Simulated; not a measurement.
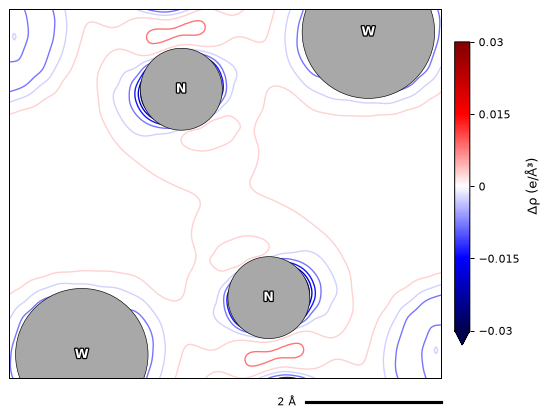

WN₂. Difference of the valence pseudo-densities of two functionals at the same geometry, on the (101̄) plane of the calculation cell: HSE03 less B3LYP.

Space group R-3m.

Both computed with an electronic-structure code (plane waves, PAW), on the same k-point mesh. Grey discs cover the atomic cores.

### Where does the change of functional move the electrons?

Against B3LYP, HSE03 gives more density in the space between the atoms (+0.004 e/Å³ on average).

Cost: of two timed runs behind this, the shorter took 39 s of wall time and the longer 53 s, on one NVIDIA H100 GPU, with 2 threads of AMD EPYC 7R13 (Zen 3). Shared hosts; development build.
